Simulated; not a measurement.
# Calculations on AlP and related structures

### Relaxation

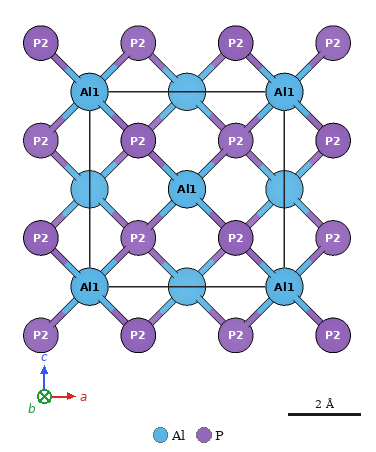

Starting structure of crystalline AlP (set up in F-43m). The picture is a ball-and-stick view of the conventional cell (4 times the calculation's cell), seen along the b axis. Lengths and directions refer to the drawn axes.

Computed with DFT PBE, scalar-relativistic, plane waves, PAW.

The input:
```yaml
crystal:
  lattice:
    - [0.0, 2.7255, 2.7255]
    - [2.7255, 0.0, 2.7255]
    - [2.7255, 2.7255, 0.0]
  atoms:
    - { symbol: Al, position: [0.0, 0.0, 0.0] }
    - { symbol: P, position: [0.75, 0.75, 0.75] }
basis:
  ecutwfc: 420
kpoints:
  mp_grid: { grid: [8, 8, 8] }
hamiltonian:
  xc: pbe
scf:
  occupations: { method: gaussian, width: 0.02 }
output:
  forces: true
  stress: true
  eigenvalues: true
  write_density: true
  write_potential: true
  elf: true
  volumetric_format: npy
relax:
  adjacent_minimum: "off"
  f_tol: 0.005
  max_steps: 80
  cell: { stress_tol: 0.05 }
```

Launched with:
```bash
dft run input.yaml --threads 1 --pin off --max-ram 2560MiB --backend cpu --events-out ev --progress --plain --runs-dir out
```

**Predict the outcome.**

The atoms keep their places relative to the cell (all moves are under 0.005 Å). Cell: a = b = c 5.451 → 5.507 Å (+1.0 %). Volume +3.1 %. Near-neighbour distances that change, for instance: Al1–P2 2.360 → 2.385 Å. The space group stays F-43m (No. 216). After 2 accepted moves (3 points after the start) the energy has fallen by 5.3 meV per atom. All forces vanish by symmetry, so only the cell relaxes. Pressure: 2.74 GPa at the start and 0.04 GPa at the end. At 1 point the geometry stayed and the basis and grid were re-selected for the new cell (energy shift of 0.1 meV per atom at most each time). Cost: 14 s on 1 thread of Intel(R) Xeon(R) Processor @ 2.50GHz (Skylake/Cascade Lake), with other jobs on the host, peak memory 0.32 GiB.

Step by step:

| step | E − E(0), meV/atom | pressure, GPa | volume, Å³/atom | note |
| --- | --- | --- | --- | --- |
| 0 | 0.00 | 2.74 | 20.246 |  |
| 1 | -4.85 | 0.69 | 20.713 |  |
| 2 | -5.18 | 0.03 | 20.874 |  |
| 3 | -5.33 | 0.04 | 20.874 | same geometry, new basis |

After the run, drawn alike:

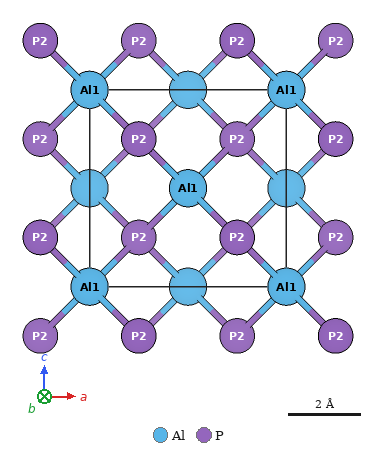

### Relaxation

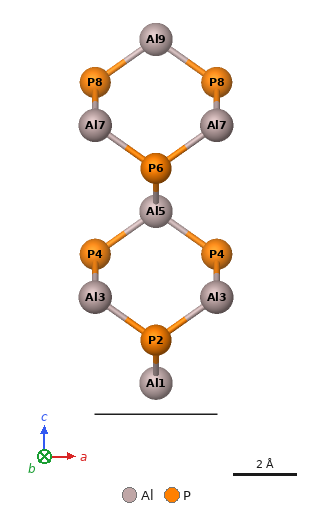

A slab of composition Al5P4 (cut from the F-43m phase), before the relaxation. Style: ball-and-stick. Shown: the cell of the calculation, outlined in the plane, without the vacuum, along the b axis.

Case: (1 0 0) slab, atoms relaxed. The slab is the (1 0 0) face of AlP.

Theory: DFT PBE, scalar-relativistic, plane waves, PAW.

The input:
```yaml
crystal:
  lattice:
    - [3.8938964222, 0.0, 0.0]
    - [0.0, 3.8938964222, 0.0]
    - [0.0, 0.0, 26.0136022615]
  atoms:
    - { symbol: Al, position: [0.5, 0.5, 0.2883107047] }
    - { symbol: P, position: [0.5, 0.0, 0.3412330285] }
    - { symbol: Al, position: [0.0, 0.0, 0.3941553524] }
    - { symbol: P, position: [0.0, 0.5, 0.4470776762] }
    - { symbol: Al, position: [0.5, 0.5, 0.5] }
    - { symbol: P, position: [0.5, 0.0, 0.5529223238] }
    - { symbol: Al, position: [0.0, 0.0, 0.6058446476] }
    - { symbol: P, position: [0.0, 0.5, 0.6587669715] }
    - { symbol: Al, position: [0.5, 0.5, 0.7116892953] }
basis:
  ecutwfc: 420
kpoints:
  mp_grid: { grid: [7, 7, 1] }
hamiltonian:
  xc: pbe
scf:
  occupations: { method: gaussian, width: 0.05 }
output:
  forces: true
  eigenvalues: true
  write_density: true
  write_potential: true
  elf: true
  volumetric_format: npy
relax:
  adjacent_minimum: "off"
  f_tol: 0.02
  max_steps: 60
efield:
  axis: 3
  dipole_correction: true
  ramp_width: 0.04
```

Launched with:
```bash
dft run input.yaml --threads 1 --pin off --max-ram 2560MiB --backend cpu --events-out ev --progress --plain --runs-dir out
```

Q: Predict the outcome.

A: The largest moves, 0.073 Å, are those of Al1 and Al9. Al9 goes along the normal (+c). Largest moves by element: Al 0.073 Å, P 0.006 Å. The cell doesn't change. Among the contacts that change: Al1–P2 2.385 → 2.424 Å, Al7–P8 2.385 → 2.391 Å. Among the angles between lasting bonds that change: Al9–P8–Al9 109.5° → 106.9°, P8–Al9–P8 109.5° → 106.9°. Over 3 geometry steps the energy falls by 25.8 meV per cell of the calculation. The largest force component goes from 0.35 to 0.00057 eV/Å. The run took 2.1 min on 1 thread of Intel(R) Xeon(R) Processor @ 2.50GHz (Skylake/Cascade Lake), with other jobs on the host, peak memory 0.56 GiB.

Step by step:

| step | E − E(0), meV/atom | largest force component, eV/Å |
| --- | --- | --- |
| 0 | 0.00 | 0.3497 |
| 1 | -2.56 | 0.1244 |
| 2 | -2.85 | 0.0252 |
| 3 | -2.86 | 0.0006 |

After the run, drawn alike:

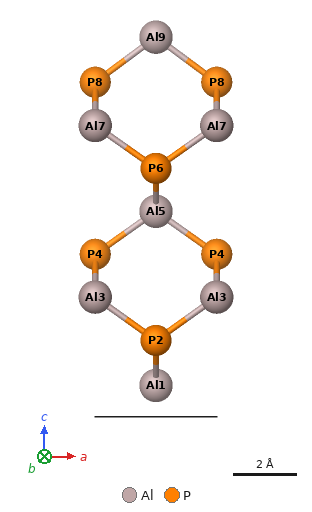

### A change

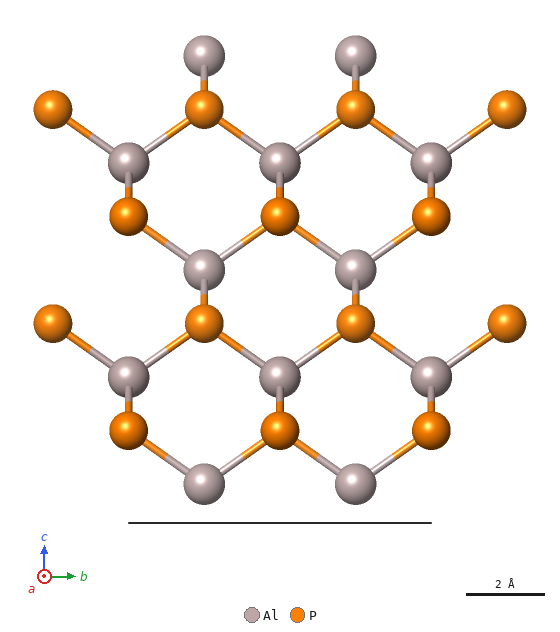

Reference structure: a (1 0 0) slab of AlP as cut from the relaxed bulk. A ball-and-stick model of the 2 × 2 repeat of the cell, outlined in the plane, without the vacuum, seen along the a axis.

Level of theory: DFT PBE, scalar-relativistic, plane waves, PAW. Settings: plane-wave cutoff 420 eV; occupations gaussian; no spin polarisation. The k-mesh is chosen for each cell (8×8×8, 7×7×1). Smearing widths differ between the runs.

Change: The atoms of the slab are relaxed at the bulk's in-plane cell.

Input

The input is the one shown above.

### What is the effect?

The slab isn't stoichiometric; relaxing it gains 0.015 J/m². The top spacing, between the Al and P planes, goes from 1.38 to 1.44 Å (+4.8 %), the bottom one (Al to P) from 1.38 to 1.44 Å (+4.8 %). The lattice vectors keep their values. The largest moves relative to the structure's centre, 0.073 Å, are those of Al1 and Al9. Al9 goes along the normal (+c). Largest moves by element: Al 0.073 Å, P 0.006 Å. Among the bonded contacts that change: Al–P 2.385 → 2.381 to 2.424 Å.

### A change

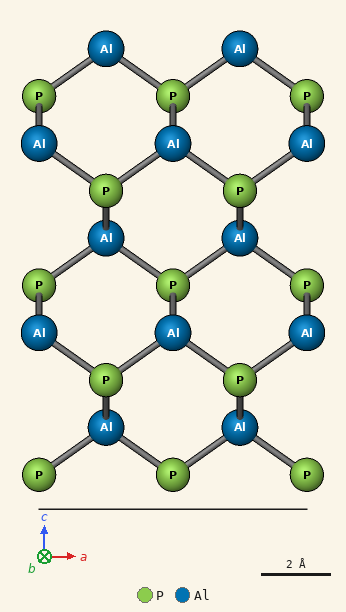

This is a (1 0 0) slab of AlP as cut from the relaxed bulk. The picture is a ball-and-stick view of the 2 × 2 repeat of the cell, outlined in the plane, without the vacuum, seen along the b axis.

All numbers below come from an electronic-structure code, DFT PBE, scalar-relativistic, plane waves, PAW. Settings: plane-wave cutoff 420 eV; occupations gaussian; no spin polarisation. The k-mesh is chosen for each cell (8×8×8, 7×7×1). Smearing widths differ between the runs.

Change: The atoms of the slab are relaxed at the bulk's in-plane cell.

Question: What does the calculation give for the changed structure?

Answer: The surface energy (mean of the two faces) falls from 2.39 to 2.38 J/m². The top spacing, between the Al and P planes, goes from 1.38 to 1.41 Å (+2.8 %), the bottom one (P to Al) from 1.38 to 1.33 Å (−3.7 %). The lattice vectors keep their values. The largest move relative to the structure's centre is that of an Al atom, 0.045 Å along the normal (+c). By element the largest moves are Al 0.045 Å, P 0.026 Å. Some distances before and after: Al–P 2.385 → 2.356 to 2.407 Å.
